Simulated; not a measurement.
Band-structure calculation of Zr$_{5}$Ge$_{3}$ (part 2 of 2)

Zr$_{5}$Ge$_{3}$ (16 atoms in the cell); DFT PBEsol, scalar-relativistic, plane waves, PAW, no spin polarisation; cutoff 420 eV, 6×6×6 k-mesh, Gaussian smearing of 0.1 eV. The structure derives from a Materials Project entry.

**Output, continued**
```
  k-point 27: bands = ["-34.2341", "-34.2341", "-34.2235", "-34.2235", "-34.2235", "-34.2235", "-33.6209", "-33.6209", "-33.6209", "-33.6209", "-12.4737", "-12.4737", "-12.4574", "-12.4574", "-12.4574", "-12.4574", "-12.3354", "-12.3354", "-12.3084", "-12.3084", "-12.3084", "-12.3084", "-12.2862", "-12.2862", "-12.2256", "-12.2256", "-12.2256", "-12.2256", "-11.8547", "-11.8547", "-11.8547", "-11.8547", "-11.7585", "-11.7585", "-11.7549", "-11.7549", "-11.7549", "-11.7549", "-11.7512", "-11.7512", "-9.3258", "-9.3258", "-9.3243", "-9.3243", "-9.3243", "-9.3243", "-9.3058", "-9.3058", "-9.3058", "-9.3058", "-9.3056", "-9.3056", "-9.2998", "-9.2998", "-9.2998", "-9.2998", "-9.2949", "-9.2949", "-9.2828", "-9.2828", "-9.2828", "-9.2828", "-9.2697", "-9.2697", "-9.2697", "-9.2697", "-9.2690", "-9.2690", "-9.2623", "-9.2623", "5.8527", "5.8527", "5.8589", "5.8589", "5.8589", "5.8589", "10.2117", "10.2117", "10.4793", "10.4793", "10.4793", "10.4793", "12.1854", "12.1854", "12.1854", "12.1854", "12.2576", "12.2576", "12.7932", "12.7932", "12.7932", "12.7932", "12.9626", "12.9626", "13.6664", "13.6664", "13.8580", "13.8580", "13.8580", "13.8580", "14.2463", "14.2463", "15.1110", "15.1110", "15.1110", "15.1110", "15.3351", "15.3351", "16.0982", "16.0982", "16.1178", "16.1178", "16.2844", "16.2844", "16.2844", "16.2844", "16.7136", "16.7136", "16.7136", "16.7136", "17.4804", "17.4804", "17.4804", "17.4804", "18.4933", "18.4933", "18.4933", "18.4933", "18.7028", "18.7028", "19.1610", "19.1610", "19.2162", "19.2162", "19.2162", "19.2162", "19.4652", "19.4652", "20.0926", "20.0926", "20.8156", "20.8156"]
--- Löwdin populations: 16 sites ---
  site symbol       q [e]
     0     Zr     11.6173
     1     Zr     11.6173
     2     Zr     11.6173
     3     Zr     11.6173
     4     Zr     11.6173
     5     Zr     11.6173
     6     Zr     11.7328
     7     Zr     11.7328
     8     Zr     11.7328
     9     Zr     11.7328
    10     Ge     14.4484
    11     Ge     14.4484
    12     Ge     14.4484
    13     Ge     14.4484
    14     Ge     14.4484
    15     Ge     14.4484
  spilling = 0.003308 (of n_electrons = 204.000000)
```

**File populations.tsv**
```
# site	symbol	l	j	q
# orbitals = lowdin
# n_electrons = 204.000000
# spilling = 0.003308
0	Zr	0_4S	-	1.941850
0	Zr	0_5S	-	0.571613
0	Zr	1_4P	-	5.982599
0	Zr	2_4D	-	3.121221
1	Zr	0_4S	-	1.941850
1	Zr	0_5S	-	0.571613
1	Zr	1_4P	-	5.982599
1	Zr	2_4D	-	3.121221
2	Zr	0_4S	-	1.941850
2	Zr	0_5S	-	0.571613
2	Zr	1_4P	-	5.982599
2	Zr	2_4D	-	3.121221
3	Zr	0_4S	-	1.941850
3	Zr	0_5S	-	0.571613
3	Zr	1_4P	-	5.982599
3	Zr	2_4D	-	3.121221
4	Zr	0_4S	-	1.941850
4	Zr	0_5S	-	0.571613
4	Zr	1_4P	-	5.982599
4	Zr	2_4D	-	3.121221
5	Zr	0_4S	-	1.941850
5	Zr	0_5S	-	0.571613
5	Zr	1_4P	-	5.982599
5	Zr	2_4D	-	3.121221
6	Zr	0_4S	-	1.921064
6	Zr	0_5S	-	0.518495
6	Zr	1_4P	-	5.964579
6	Zr	2_4D	-	3.328663
7	Zr	0_4S	-	1.921064
7	Zr	0_5S	-	0.518495
7	Zr	1_4P	-	5.964579
7	Zr	2_4D	-	3.328663
8	Zr	0_4S	-	1.921064
8	Zr	0_5S	-	0.518495
8	Zr	1_4P	-	5.964579
8	Zr	2_4D	-	3.328663
9	Zr	0_4S	-	1.921064
9	Zr	0_5S	-	0.518495
9	Zr	1_4P	-	5.964579
9	Zr	2_4D	-	3.328663
10	Ge	0_4S	-	1.331087
10	Ge	1_4P	-	3.122497
10	Ge	2_3D	-	9.994791
11	Ge	0_4S	-	1.331087
11	Ge	1_4P	-	3.122497
11	Ge	2_3D	-	9.994791
12	Ge	0_4S	-	1.331087
12	Ge	1_4P	-	3.122497
12	Ge	2_3D	-	9.994791
13	Ge	0_4S	-	1.331087
13	Ge	1_4P	-	3.122497
13	Ge	2_3D	-	9.994791
14	Ge	0_4S	-	1.331087
14	Ge	1_4P	-	3.122497
14	Ge	2_3D	-	9.994791
15	Ge	0_4S	-	1.331087
15	Ge	1_4P	-	3.122497
15	Ge	2_3D	-	9.994791
```

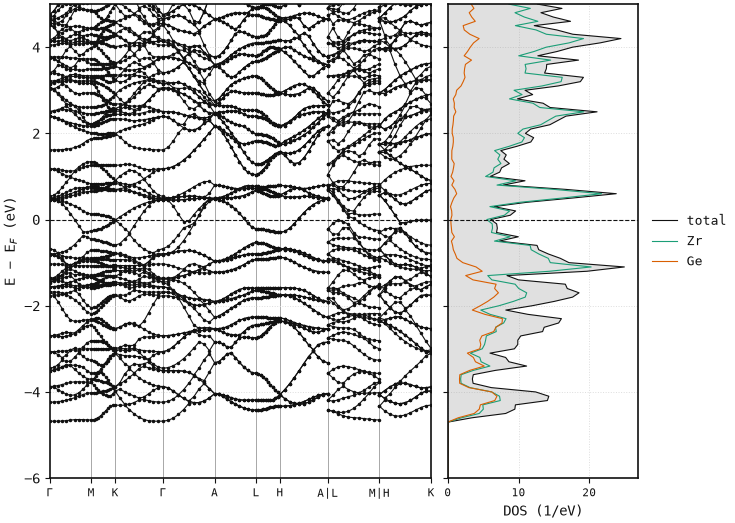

Band structure along Γ–M–K–Γ–A–L–H–A|L–M|H–K and density of states (projected on Löwdin-orthogonalised atomic shells), with energies from the Fermi level. Bands cross the Fermi level: a metal at this level of theory.

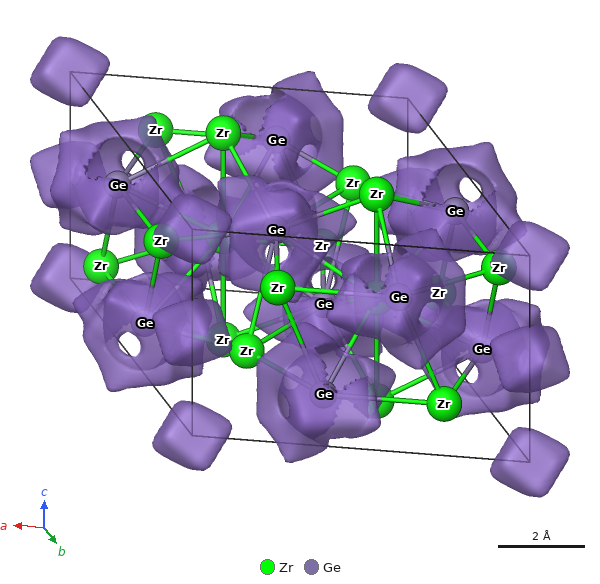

Isosurface of the electron localisation function at 0.5 (purple), seen at an oblique angle. Only the valence region is drawn (cores and ρ < 0.01 e/Å³ removed). Sticks mark near contacts. The outline is the cell set on symmetry axes. Profiles from the grid: Zr–Ge (2.74 Å): the ELF is about 0.25 at the midpoint (no shared electron pair). Zr–Zr (2.78 Å): the ELF is about 0.25 at the midpoint; no shared electron pair. The fields are those of the smooth PAW valence density.

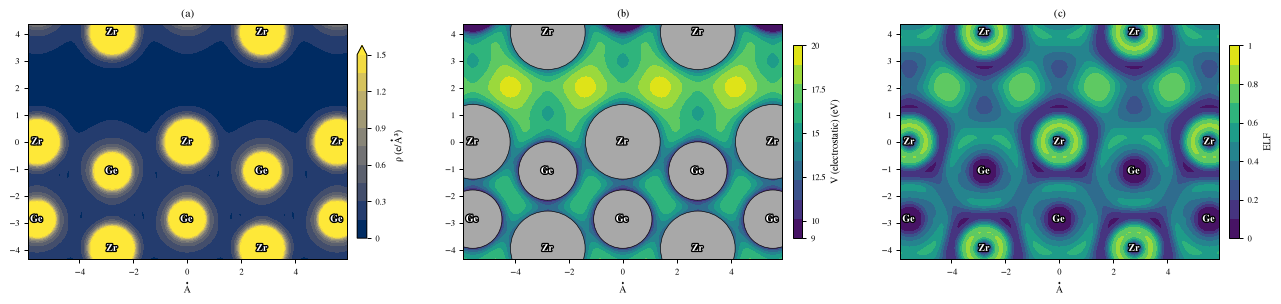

(a) valence electron density; (b) electrostatic potential energy of an electron; (c) ELF on the (11̄0) plane of the conventional cell. Grey discs, where drawn, cover atomic cores. Zr–Ge (2.87 Å): the density is about 0.25 e/Å³ at the midpoint; the ELF is about 0.30 at the midpoint; no shared electron pair. Zr–Ge (2.98 Å): ρ is about 0.21 e/Å³ halfway; the ELF is about 0.30 at the midpoint (no localised pair between them). Away from the nuclei the density in this plane falls to 0.06 e/Å³ at its lowest.  The strong features right at Zr lie inside the PAW spheres (semicore, d or f shells) and say nothing about bonding. Outside the cores the potential energy rises away from the atoms and is highest about 2.5 Å from the nearest atoms; outside the discs it spans about 10 eV, and its zero is arbitrary.

The run was set up as follows.

**Input file**
```yaml
crystal:
  lattice:
    - [8.0090961789, 0.0, 0.0]
    - [-4.0045480894, 6.9360807522, 0.0]
    - [0.0, 0.0, 5.5581837356]
  atoms:
    - { symbol: Zr, position: [0.0, 0.7465093926, 0.75] }
    - { symbol: Zr, position: [0.0, 0.2534906074, 0.25] }
    - { symbol: Zr, position: [0.7465093926, 0.7465093926, 0.25] }
    - { symbol: Zr, position: [0.7465093926, 0.0, 0.75] }
    - { symbol: Zr, position: [0.2534906074, 0.2534906074, 0.75] }
    - { symbol: Zr, position: [0.2534906074, 0.0, 0.25] }
    - { symbol: Zr, position: [0.3333333333, 0.6666666667, 0.5] }
    - { symbol: Zr, position: [0.6666666667, 0.3333333333, 0.0] }
    - { symbol: Zr, position: [0.6666666667, 0.3333333333, 0.5] }
    - { symbol: Zr, position: [0.3333333333, 0.6666666667, 0.0] }
    - { symbol: Ge, position: [0.3887380907, 0.0, 0.75] }
    - { symbol: Ge, position: [0.3887380907, 0.3887380907, 0.25] }
    - { symbol: Ge, position: [0.0, 0.6112619093, 0.25] }
    - { symbol: Ge, position: [0.0, 0.3887380907, 0.75] }
    - { symbol: Ge, position: [0.6112619093, 0.6112619093, 0.75] }
    - { symbol: Ge, position: [0.6112619093, 0.0, 0.25] }
basis:
  ecutwfc: 420
kpoints:
  mp_grid: { grid: [6, 6, 6] }
  band_path:
    path:
      - [[0.0, 0.0, 0.0], [0.5, 0.0, 0.0], [0.33333333, 0.33333333, 0.0], [0.0, 0.0, 0.0], [0.0, 0.0, 0.5], [0.5, 0.0, 0.5], [0.33333333, 0.33333333, 0.5], [0.0, 0.0, 0.5]]
      - [[0.5, 0.0, 0.5], [0.5, 0.0, 0.0]]
      - [[0.33333333, 0.33333333, 0.5], [0.33333333, 0.33333333, 0.0]]
    npoints: 10
hamiltonian:
  xc: pbesol
scf:
  occupations: { method: gaussian, width: 0.1 }
  n_extra_bands: 40
output:
  forces: true
  stress: true
  eigenvalues: true
  populations: true
  dos: { projected: true, de: 0.02, nscf_kmesh: { grid: [9, 9, 9] } }
  bader: false
  write_density: true
  write_potential: true
  elf: true
  volumetric_format: npy
```

Launch command:
```bash
dft run input.yaml --threads 4 --pin off --max-ram 10240MiB --backend cpu --events-out ev --progress --plain --runs-dir out
```

**Results in brief**

```tsv
quantity	value
outcome	converged
space group (tolerance 0.01 Å)	P6₃/mcm (193)
electrons treated	204
free energy	−66821.4227 eV
Fermi energy	14.542 eV
gap on the k-point mesh	none (metallic)
pressure	0.00 GPa
largest force (length of the vector)	under 0.001 eV/Å
hardware	4 threads of Arm Neoverse V2, 24 GiB of memory available, shared host
wall time	95 s (CPU time 6.2 min)
peak memory	2.7 GiB
```
